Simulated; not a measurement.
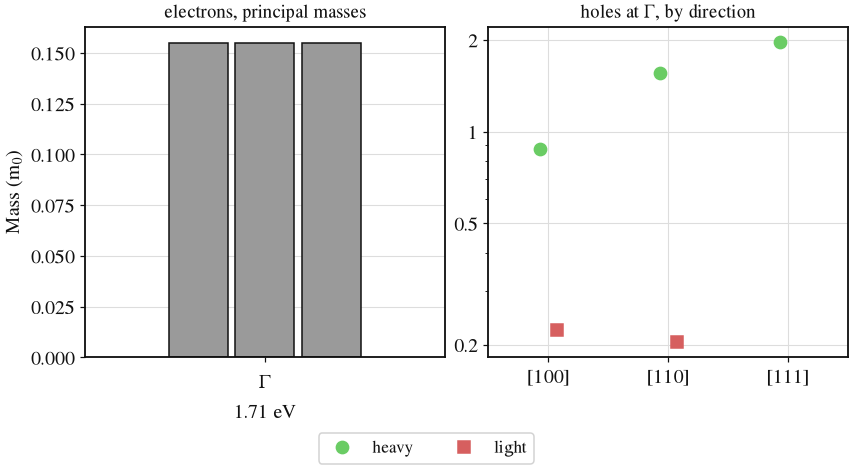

Effective masses at the band extrema of zincblende GaN, space group F-43m (No. 216), 2 atoms in the primitive cell, in a cell relaxed beforehand (cubic a = 4.498 Å), in units of the free-electron mass, from finite differences of the levels. Left, the three principal masses of each conduction valley, with its energy above the valence top; right, the masses of the bands that meet at the valence top. The light hole along [111] is left out. Each mass comes from the mean inverse mass of a pair of spin states, which spin-orbit coupling splits away from the extremum where the crystal has no centre of inversion.

Level of theory: PBEsol, all-electron LAPW, spin-orbit coupling, no magnetisation, 8×8×8 k mesh, fixed occupations.

Hole masses: heavy 0.88 and light 0.223 along [100], heavy 1.97 along [111].

Estimate the light-hole mass along [111] from the Luttinger form.

Answer. Along [100] the inverse masses are γ1 ∓ 2γ2, so γ1 = 2.81 and γ2 = 0.84. Along [111] they are γ1 ∓ 2γ3 and add up to 2γ1, which gives a light mass of 0.196. The run gives 0.199, and γ3 = 1.13.

What are the masses of the lowest valley?

Answer. It lies at Γ, 1.71 eV above the valence top, and is isotropic with m* = 0.155.

Not shown: a further valence band at Γ, 0.012 eV under the top.

LDA, GGA and most meta-GGA functionals understate gaps. The usual form of GaN is wurtzite. An understated gap makes light masses too light.

Timing: the run behind this (2 atoms in its input) took 38 s of wall time on one thread of Arm Neoverse V2, with a peak memory of 0.38 GiB. Launch command: `dft run input.yaml --threads 1 --pin off --max-ram 3072MiB --backend cpu --events-out ev --progress --plain --runs-dir out`. The host was shared, and the program was a development build.
